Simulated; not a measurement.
Input file:

```
crystal:
  lattice:
    - [4.0310806723, 0.0, 0.0]
    - [-2.0155403362, 3.4910182669, 0.0]
    - [0.0, 0.0, 6.7116566011]
  atoms:
    - { symbol: Al, position: [0.33333333, 0.66666667, -0.0235849217] }
    - { symbol: Al, position: [0.66666667, 0.33333333, 0.4764150783] }
    - { symbol: P, position: [0.33333333, 0.66666667, 0.3985849217] }
    - { symbol: P, position: [0.66666667, 0.33333333, 0.8985849217] }
basis:
  ecutwfc: 420
kpoints:
  mp_grid: { grid: [9, 9, 4] }
hamiltonian:
  xc: pbesol
scf:
  occupations: { method: gaussian, width: 0.02 }
output:
  forces: true
  stress: true
  eigenvalues: true
  write_density: true
  write_potential: true
  elf: true
  volumetric_format: npy
```

Command:

```sh
dft run input.yaml --threads 1 --pin off --max-ram 1331MiB --backend cpu --events-out ev --progress --plain --runs-dir out
```

Below, planes, directions and counts refer to the conventional cell (a = 4.03 Å, b = 4.03 Å, c = 6.71 Å, α = 90.00°, β = 90.00°, γ = 120.00°).

Space group P6₃mc; a structure from a database of computed crystals, not necessarily the ambient phase; changed on purpose from its base cell (strained, and its atoms moved where the space group lets them); not relaxed (largest force 1.1 eV/Å); computed pressure about −7 GPa in this cell.

Method: DFT PBEsol, scalar-relativistic, plane waves, PAW.

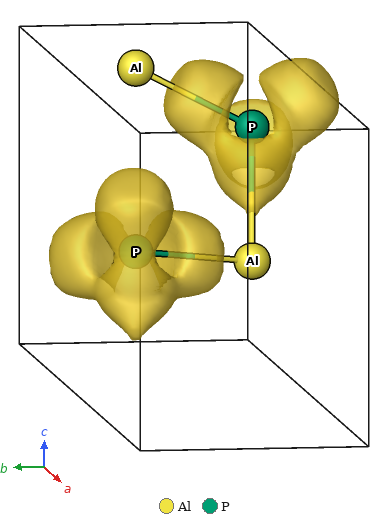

AlP. Isosurface of the electron localisation function at 0.8 (yellow), seen at an oblique angle. Only the valence region is drawn (cores and ρ < 0.01 e/Å³ removed). Sticks mark near contacts.

> Identify the bonds, lone pairs and shells in this picture.

The ELF exceeds this value in two regions on P in which the atom's valence shell and bonds are merged, counted in one cell of 4 atoms. Regions shared between cells count once. Profiles from the grid: Al–P (2.39 Å): the ELF peaks at about 0.95 between the atoms (a shared electron pair).

> Does the calculation make it a metal, or give it a gap?

It is gapped, with a Kohn–Sham gap of 0.97 eV at the computed k-points (the band edges may lie off the mesh, which would make the gap smaller).

The PBEsol single point behind this (4 atoms in its input) took 14 s of wall time on one thread (processor not recorded). The program was a development build.
